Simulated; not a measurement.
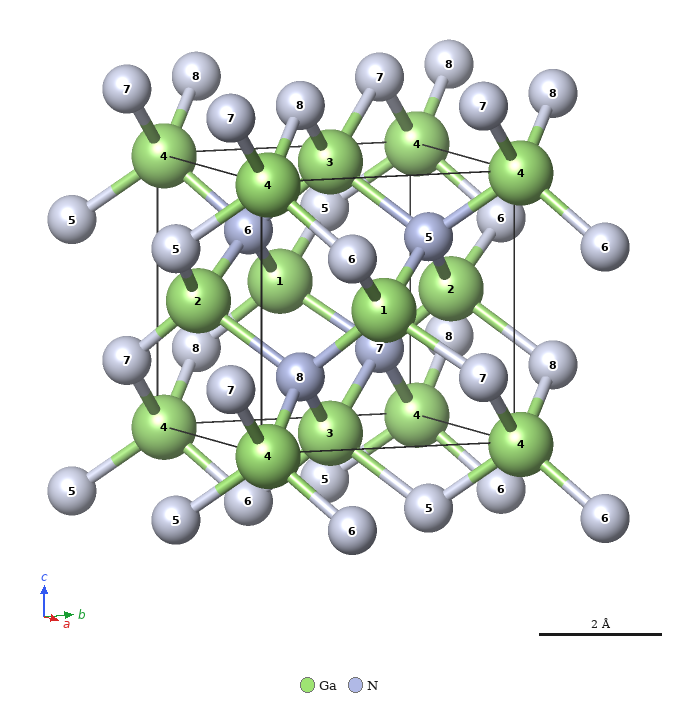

Fig. 1: The structure as given in the input (ball-and-stick view of the cell of the calculation, seen slightly off an axis; neighbours outside the cell are drawn fainter; atoms are numbered from 1 in the order of the input). An atom can appear more than once, as a periodic image. Near neighbours in the periodic cell (some may lie outside the picture): Ga has 4 N at 1.69 to 2.15 Å; N has 4 Ga at 1.69 to 2.15 Å.

# Single-point calculation of GaN

System: GaN (P1, 8 atoms in the cell).
Method: DFT PBE, scalar-relativistic, plane waves, PAW, no spin polarisation.

The structure derives from a Materials Project entry. It belongs to a series of runs on one base structure; here: all atoms moved at random (sigma 0.06 A a component). Figures and captions count atoms from 1; the log counts them from 0 in places.

## The program's output
```
Engine: dft, x86_64-unknown-linux-gnu
Pseudopotentials: kind: paw
Pseudopotential: Ga, paw, valence charge 13, recommended cutoff 420 eV (normal), Ga.paw
Pseudopotential: N, paw, valence charge 5, recommended cutoff 420 eV (normal), N.paw
Functional definition: PBE
  parameter kappa = 0.804
  parameter beta = 0.06672455060314922
  exchange = pbe_x(kappa = kappa, mu = beta*pi^2/3)
  correlation = pbe_c(beta = beta)
Crystal: 8 atoms, lattice volume = 91.551 Å³
Basis set: ecut = 420 eV, 1791 PW (Γ), exchange–correlation on 64×64×64 points (8 copies of the dense FFT grid, shifted against one another)
Bands: 44, of which v1, the nominal top of the filled ones, is band 36 counted from 1 (35 counted from 0)
Symmetry: 1 space group operations
Space group: P1 (ITA 1), of the structure as read, at distance tolerance 4.5e-5 Å
k-points: 112 of 216 (time reversal used)
Non-local potential: Ga, projectors of the file, l = 0: 2, l = 1: 2, l = 2: 3, l = 3: 1
Non-local potential: N, projectors of the file, l = 0: 2, l = 1: 2, l = 2: 1
PAW form: soft (Blöchl's): semilocal exchange-correlation on the pseudo side does not see the compensation charge
PAW one-centre angular grid: Ga, 590 points (default); XC on 64 Gauss nodes
PAW one-centre angular grid: N, 110 points (default); XC on 64 Gauss nodes
Initial density: superposition of atomic densities (neutral atoms: chi_scale 0, normalization atom), corrected by the library's trained network
Initial wavefunctions: pseudopotential atomic-orbital guess
Functional: x = pbe(κ = 0.804, μ = 0.2195149727645171), c = pbe(β = 0.06672455060314922)
SCF iter   1: F=—  HF=-16670.309878 eV  |F-HF|=—  |Δ(HF+E_count)|=         —  Δρ=1.16e-3  dr2=8.37e-4  ethr=1.77e-3  ⟨swp⟩=6.3  Hψ=18485  notcnv=0  defer=8
preconditioner: auto → Resta (q_TF=auto, 2.621 Å⁻¹)  ε∞=5.0  [insulator: Δε(μ)=1.469 eV  Ē_g=16.470 eV  σ=0.050 eV  W_gap=1.00  n_scr=26 (ndim 8)  ℏωp=32.9 eV  f_vac=0.001  D(μ)=0.00/eV (n_scr^D=0)  ε∞_Penn≈5.0]
SCF iter   2: F=—  HF=-16670.310612 eV  |F-HF|=—  |Δ(HF+E_count)|=   7.35e-4  Δρ=5.86e-4  dr2=1.54e-4  ethr=1.16e-6  ⟨swp⟩=2.0  Hψ=9858  notcnv=0  defer=32
SCF iter   3: F=—  HF=-16670.310814 eV  |F-HF|=—  |Δ(HF+E_count)|=   2.01e-4  Δρ=2.82e-4  dr2=4.15e-5  ethr=2.14e-7  ⟨swp⟩=2.5  Hψ=8687  notcnv=0  defer=3
automatic band count: iteration 3 solves 43 bands in place of 44: the levels show a gap, and the empty bands left out lie too high to hold charge; the band table lists the bands solved (type scf.n_extra_bands for more)
SCF iter   4: F=—  HF=-16670.310870 eV  |F-HF|=—  |Δ(HF+E_count)|=   5.67e-5  Δρ=6.40e-5  dr2=3.39e-6  ethr=5.77e-8  ⟨swp⟩=2.0  Hψ=8600  notcnv=0  defer=3
SCF iter   5: F=—  HF=-16670.310871 eV  |F-HF|=—  |Δ(HF+E_count)|=   8.60e-7  Δρ=3.22e-5  dr2=7.37e-7  ethr=4.72e-9  ⟨swp⟩=2.0  Hψ=8495  notcnv=0  defer=3
SCF iter   6: F=-16670.310872 eV  HF=-16670.310871 eV  |F-HF|=4.45e-8  |Δ(HF+E_count)|=   3.52e-7  Δρ=8.62e-6  dr2=7.97e-8  ethr=1.39e-10  ⟨swp⟩=5.9  Hψ=21449  notcnv=0
SCF 1 converged in 6 iterations: F = -16670.310872 eV  dr2 = 7.97e-8
  greatest PAW one-centre occupation: 0.996 electrons in one spin orbital (limit 2), on the Ga atom at site 1 (counted from 0), in its partial waves of l = 2
SCF converged after 6 iterations
Free energy (F): -16670.310872 eV
Harris-Foulkes:  -16670.310871 eV  (|F-HF|=4.45e-8)
Internal energy: -16670.310872 eV  (E = F + TS)
E sigma→0 (E₀):  -16670.310872 eV
Fermi energy:    10.562860 eV
--- Per-component energies (eV) ---
  E_band       = -26.557847
  E_kinetic    = 990.696578
  E_local      = -7846.557057  (includes V_loc(G=0)·N_el)
  E_nonlocal   = 1897.021497
  E_hartree    = 3607.857968
  E_xc         = -516.207017
  E_vxc        = -537.752076  (∫ρ·V_xc dr)
  E_paw        = -8479.371401  (= ΣΔE_a)
  E_vpaw       = -1745.682320  (= ΣTr[D̂ρ^β])
  E_aug_tail   = 0.000009  (compensation charges beyond the density's cutoff)
  E_ewald      = -6323.751449
  E_smearing   = -0.000000  (= −TS)
  E_closure    = 0.000000  (closes the sum)
  Σ components = -16670.310872   (vs F -16670.310872, Δ=0.00e0)
--- Forces (eV/Å), atoms counted from 1 ---
  atom   1  Ga     0.20038421    -1.04818547     0.98065311
  atom   2  Ga     4.37358303    -2.89642965    -1.87483449
  atom   3  Ga    -0.33423010    -2.62586755     0.24211600
  atom   4  Ga    -0.43643093     1.36877103    -1.02202309
  atom   5  N     -0.72672860     0.42164530    -1.18124795
  atom   6  N     -0.54541077    -0.37704885    -0.90570637
  atom   7  N     -3.28379689     3.83178671     4.66083946
  atom   8  N      0.75262709     1.32533584    -0.89979763
  max |Σ_I F_I| component: 7.36e-6 eV/Å
--- Stress (GPa, compression-positive) ---
       10.653742      -1.656962      -7.409375
       -1.656962       8.689664       5.249340
       -7.409374       5.249340      11.215861
  P = ⅓ Tr σ = 10.1864 GPa (101.864 kbar)
--- Band table (eV; the first three rows and the last of 112) ---
  k-point 0: bands = ["-6.5167", "-5.5760", "-5.3851", "-5.1684", "-3.9625", "-3.9341", "-3.8823", "-3.8739", "-3.8530", "-3.8096", "-3.6740", "-3.6580", "-3.6498", "-3.6343", "-3.6129", "-3.5962", "-3.5834", "-3.5386", "-3.5330", "-3.4854", "-3.4742", "-1.9211", "-1.8264", "-1.7235", "3.4003", "3.5231", "3.6124", "6.7486", "6.7784", "6.8706", "7.0172", "7.1295", "7.1932", "9.4235", "9.6862", "9.8281", "11.2976", "12.5955", "12.7991", "13.5703", "15.7574", "16.1628", "16.6618"]
  k-point 1: bands = ["-6.4260", "-5.5920", "-5.3858", "-5.1756", "-3.9527", "-3.9174", "-3.8680", "-3.8595", "-3.8370", "-3.7933", "-3.6812", "-3.6757", "-3.6622", "-3.6432", "-3.6365", "-3.6052", "-3.5983", "-3.5507", "-3.5394", "-3.4887", "-3.4762", "-2.1690", "-1.8120", "-1.6554", "3.4750", "3.7066", "3.9425", "6.4715", "6.5847", "6.7232", "6.8741", "7.0983", "7.2678", "8.7343", "9.4607", "9.5195", "12.1271", "13.0281", "13.3121", "14.0486", "16.1047", "16.3137", "17.0507"]
  k-point 2: bands = ["-6.1986", "-5.6546", "-5.3876", "-5.1944", "-3.9174", "-3.8745", "-3.8475", "-3.8305", "-3.8012", "-3.7632", "-3.7211", "-3.7174", "-3.6871", "-3.6687", "-3.6502", "-3.6269", "-3.5877", "-3.5654", "-3.5420", "-3.4971", "-3.4799", "-2.7743", "-1.6866", "-1.5157", "3.6540", "3.9513", "4.8965", "5.9391", "6.1218", "6.3028", "6.4561", "7.4142", "7.5132", "7.7131", "8.9195", "8.9698", "13.3418", "13.8077", "14.6257", "15.2358", "16.4542", "16.9866", "17.8494"]
  k-point 111: bands = ["-5.9154", "-5.6413", "-5.4741", "-5.2540", "-3.8982", "-3.8788", "-3.8594", "-3.8529", "-3.8429", "-3.8264", "-3.8107", "-3.7814", "-3.6250", "-3.6128", "-3.5873", "-3.5726", "-3.5316", "-3.5202", "-3.4860", "-3.4810", "-2.3786", "-2.2737", "-2.2393", "-2.1166", "2.2694", "2.4717", "2.5981", "3.1574", "8.2284", "8.2691", "8.3473", "8.5759", "8.6850", "8.9390", "9.1809", "9.2442", "13.9432", "14.1269", "14.3239", "14.4071", "17.8451", "18.0356", "18.1706"]
```

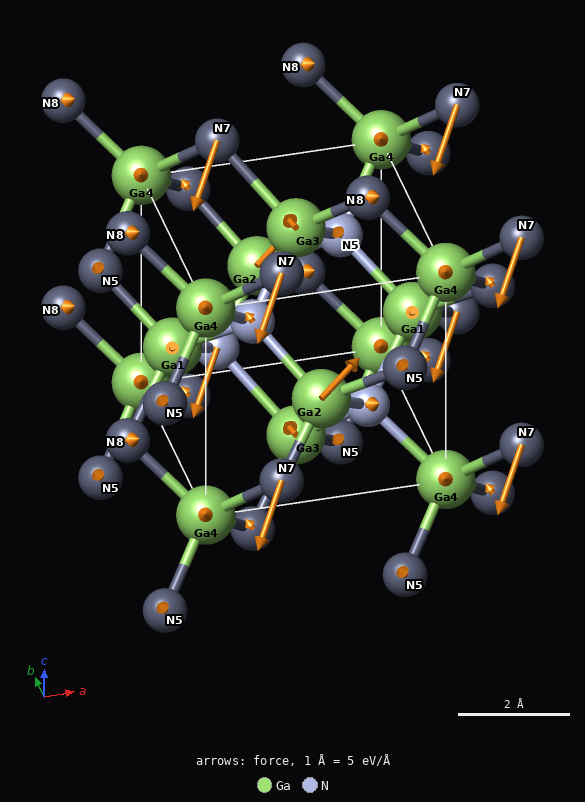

Fig. 2: Forces on the atoms as orange arrows (ball-and-stick view of the cell of the calculation, seen at an oblique angle; neighbours outside the cell are drawn fainter; atoms are numbered from 1 in the order of the input). The largest act on N7 (6.87 eV/Å); Ga2 (5.57 eV/Å); Ga3 (2.66 eV/Å). The geometry is not a stationary point of this energy.

The run was set up as follows.

## The input
```yaml
crystal:
  lattice:
    - [4.507001215, 0.0, 0.0]
    - [0.0, -4.507001215, 0.0]
    - [0.0, 0.0, -4.507001215]
  atoms:
    - { symbol: Ga, position: [-0.0076150574, 0.488303062, 0.5059292252] }
    - { symbol: Ga, position: [0.4723107847, -0.0321930795, 0.5086388755] }
    - { symbol: Ga, position: [0.5034773337, 0.4771740485, 0.0012325895] }
    - { symbol: Ga, position: [0.0057618516, 0.0239388876, -0.0100924923] }
    - { symbol: "N", position: [0.7646445384, 0.7582080816, 0.7410323357] }
    - { symbol: "N", position: [0.2624818739, 0.2518294597, 0.7345754148] }
    - { symbol: "N", position: [0.2550778425, 0.7736867444, 0.2740018308] }
    - { symbol: "N", position: [0.7438608325, 0.2590527958, 0.2446822209] }
basis:
  ecutwfc: 420
kpoints:
  mp_grid: { grid: [6, 6, 6] }
hamiltonian:
  xc: pbe
scf:
  occupations: { method: gaussian, width: 0.05 }
output:
  forces: true
  stress: true
  eigenvalues: true
```

Launch command:
```bash
dft run input.yaml --threads 1 --pin off --max-ram 2560MiB --backend cpu --events-out ev --progress --plain --runs-dir out
```

## Results in brief

| quantity | value |
| --- | --- |
| outcome | converged |
| space group (tolerance 0.01 Å) | P1 (1) |
| electrons treated | 72 |
| free energy | −16670.3109 eV |
| Fermi energy | 10.563 eV |
| gap on the k-point mesh | 1.47 eV |
| pressure | 10.19 GPa |
| largest force (length of the vector) | 6.869 eV/Å |
| hardware | 1 thread of Intel Xeon (Sapphire Rapids), 32 GiB of memory available, shared host |
| wall time | 23 s |
| peak memory | 0.61 GiB |

## Remarks

The cell is under a pressure of 10.2 GPa at this level, so it is not at its volume of zero pressure.
